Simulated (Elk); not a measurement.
# Energy of AlN along an even scaling of the cell

System: AlN (P6₃mc, 4 atoms in the cell).
Method: Kohn-Sham DFT of a periodic cell, PBEsol, APW+lo converged, no spin polarisation (Elk 11.2.3 (patched build)).

The 6 runs differ only in the geometry, by an even scaling of the cell at fixed fractional positions. The structure derives from an entry of the Crystallography Open Database.

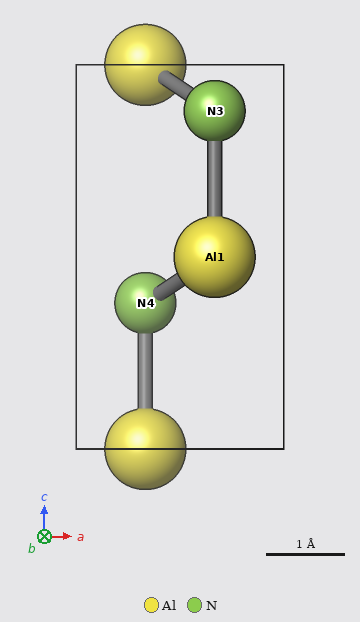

Figure 1. The structure of run 4 (ball-and-stick view of the cell of the calculation, along the b axis; atoms are numbered from 1 in the order of the input). An atom can appear more than once, as a periodic image.

**Input of run 4**
```
tasks
  0

xctype
  22

rgkmax
  10.0

gmaxvr
  20.0

lmaxapw
  10

lmaxo
  10

nrmtscf
  1.5

nxlo
  2

lorbcnd
  .true.

nempty
  8

epspot
  1e-06

epsengy
  1e-05

maxscl
  120

stype
  3

swidth
  0.001837466

tforce
  .true.

sppath
  './'

avec
  5.88271742596 0.00000000000 0.00000000000
  -2.94135871298 5.09458273420 0.00000000000
  0.00000000000 0.00000000000 9.41272582676

atoms
  2
  'Al.in'
  2
  0.6666666667 0.3333333333 0.5000000000   0.000 0.000 0.000
  0.3333333333 0.6666666667 0.0000000000   0.000 0.000 0.000
  'N.in'
  2
  0.6666666667 0.3333333333 0.8800000000   0.000 0.000 0.000
  0.3333333333 0.6666666667 0.3800000000   0.000 0.000 0.000

ngridk
  10 10 6
```

Command:
```bash
OMP_NUM_THREADS=8 elk
```

Lattice vectors (Å) and fractional positions of run 4:
```
   3.113000    0.000000    0.000000
  -1.556500    2.695937    0.000000
   0.000000    0.000000    4.981000
Al  0.666667  0.333333  0.500000
Al  0.333333  0.666667  0.000000
N   0.666667  0.333333  0.880000
N   0.333333  0.666667  0.380000
```

Run 3 has the same physical settings and fractional positions; its lattice vectors (Å) are:
```
   3.092107    0.000000    0.000000
  -1.546053    2.677843    0.000000
   0.000000    0.000000    4.947569
```

**Results, with one run withheld**

```tsv
run	volume per atom (Å³)	free energy per atom, from the lowest run given (meV)	gap on the mesh (eV)
1	9.824	27.02	4.69
2	10.033	11.80	4.50
3	10.242	?	?
4	10.451	0.00	4.14
5	10.660	2.27	3.97
6	10.869	9.33	3.81
```

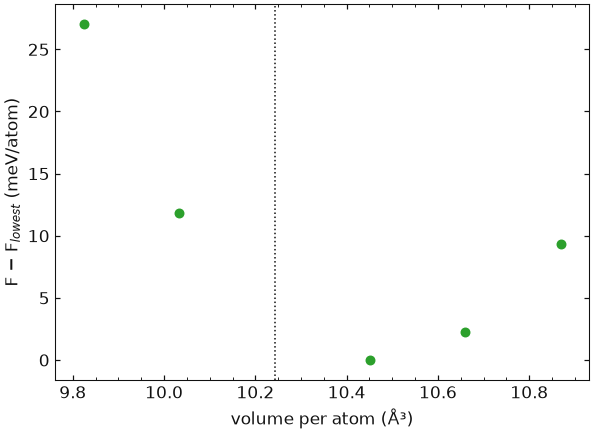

Figure 2. Free energy per atom of the runs given; the dotted line marks run 3.

What should run 3 give?

A cubic polynomial in V^(−2/3) (the Birch–Murnaghan form), fitted to the 5 runs given, misses them by under 0.01 meV per atom. With x = V^(−2/3) − 0.21049 Å⁻², it reads F = 0.68717 + 970 x + 3.3752e+05 x² − 1.0043e+05 x³ (meV per atom). At run 3 it gives 2.99 meV per atom, and the run itself gives 2.99. The fit has its minimum at 10.462 Å³ per atom, where V d²F/dV² gives 201 GPa. Cell shape and fractional positions are held, so this is the stiffness under even scaling; the relaxed bulk modulus wasn't computed. The gap on the mesh goes, without turning, from 4.69 eV in run 1 to 3.81 eV in run 6; run 3 has 4.32 eV. These are gaps of this functional on this mesh, which can miss the band edges; they aren't the measured gap.

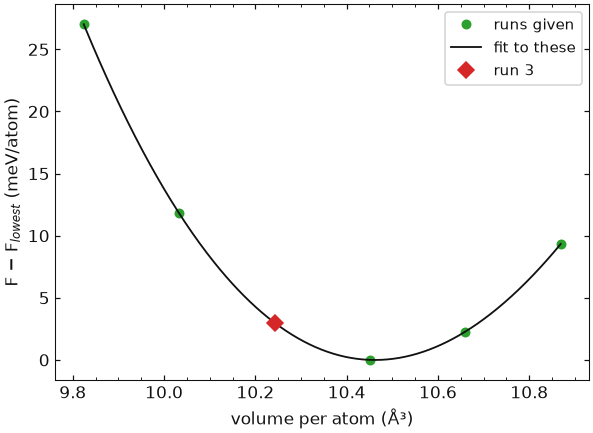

Figure 3. The fit and the withheld run.

**End of the output (run 3)**
```
[...]
 total charge                :    40.00000000
 error                       :   0.6718817123E-02

┌──────────────────────────────┐
│ Self-consistent loop stopped │
└──────────────────────────────┘

Warning : core states of species 1 leak from the muffin-tin :   0.3359884053E-02

Wrote STATE.OUT

Warning : forces can be off the total's slope at a low rgkmax or by a GGA

Forces :
 species :    1 (Al)
  atom :    1
   Hellmann-Feynman          :     0.00000000    0.00000000    0.00528388
   IBS                       :     0.00000000   -0.00000000   -0.00813395
   total force               :     0.00000000    0.00000000   -0.00285006
   total magnitude           :     0.00285006
  atom :    2
   Hellmann-Feynman          :     0.00000000   -0.00000000    0.00528388
   IBS                       :     0.00000000    0.00000000   -0.00813395
   total force               :     0.00000000   -0.00000000   -0.00285006
   total magnitude           :     0.00285006
 species :    2 (N)
  atom :    1
   Hellmann-Feynman          :     0.00000000    0.00000000    0.00169623
   IBS                       :    -0.00000000    0.00000000    0.00115383
   total force               :    -0.00000000    0.00000000    0.00285006
   total magnitude           :     0.00285006
  atom :    2
   Hellmann-Feynman          :     0.00000000    0.00000000    0.00169623
   IBS                       :    -0.00000000   -0.00000000    0.00115383
   total force               :     0.00000000   -0.00000000    0.00285006
   total magnitude           :     0.00285006
```

The program warns: core states of species 1 leak from the muffin-tin; forces can be off the total's slope: 2 to 8 per cent in diamond at rgkmax 7 and under, 4e-4 Ha/bohr in iron by PBE: check them with a larger rgkmax.

Cost: 6 timed runs behind this (PBEsol equation of state; inputs of 4 atoms) took 7.3 to 10 min of wall time each (median 8.9 min), on 8 threads of Intel Xeon Platinum 8488C (Sapphire Rapids). The hosts were shared, so the times are rough.
